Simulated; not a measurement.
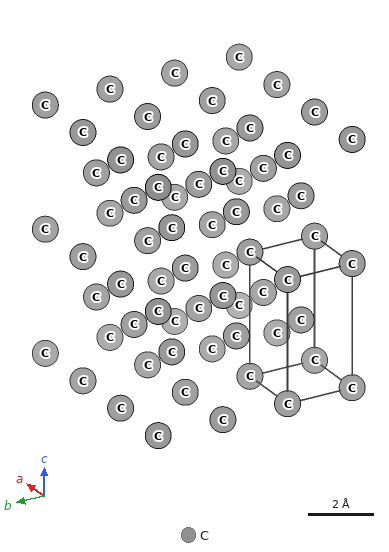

The starting point is a symmetric starting cell of C (made from another compound by putting C in place of Sn). The picture is a ball-and-stick view of the conventional cell (2 times the calculation's cell), repeated 3 × 3 × 2 with one cell outlined, seen from a free direction. Lengths and directions refer to the drawn axes.

Computed with DFT PBE, scalar-relativistic, plane waves, PAW. Settings: plane-wave cutoff 420 eV; k-point mesh 24 × 24 × 24; occupations gaussian; smearing width 0.1 eV; no spin polarisation.

The variant: The cell is strained by +5.8 % along c and +2.8 % across it (volume +11.7 %), the atoms keeping their fractional coordinates. No relaxation follows. The starting cell wasn't computed here and needn't be at equilibrium, so the pressure needn't be due to the change alone.

Input
```yaml
crystal:
  lattice:
    - [-1.1902500998, 1.1902500998, 2.2452655449]
    - [1.1902500998, -1.1902500998, 2.2452655449]
    - [1.1902500998, 1.1902500998, -2.2452655449]
  atoms:
    - { symbol: C, position: [0.0, 0.0, 0.0] }
basis:
  ecutwfc: 420
kpoints:
  mp_grid: { grid: [24, 24, 24] }
hamiltonian:
  xc: pbe
scf:
  occupations: { method: gaussian, width: 0.1 }
output:
  forces: true
  stress: true
  eigenvalues: true
  write_density: true
  write_potential: true
  elf: true
  volumetric_format: npy
```

Launched with:
```bash
dft run input.yaml --threads 1 --pin off --max-ram 1331MiB --backend cpu --events-out ev --progress --plain --runs-dir out
```

Question: Predict the response.

Answer: The pressure is −31.9 GPa (not all of it need come from the change, since the unchanged cell can be under pressure at this level too). The principal stresses (compression positive) are −18.8 GPa along c and −38.4 GPa across it. All forces vanish by symmetry. The space group stays I4/mmm (No. 139).

Drawn alike, the variant:

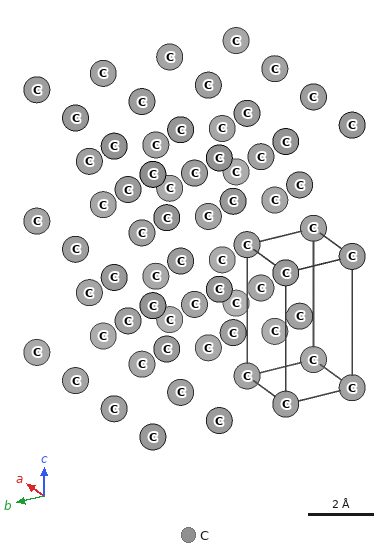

The PBE single point behind this took 17 s of wall time on one thread (processor not recorded). The program was a development build.
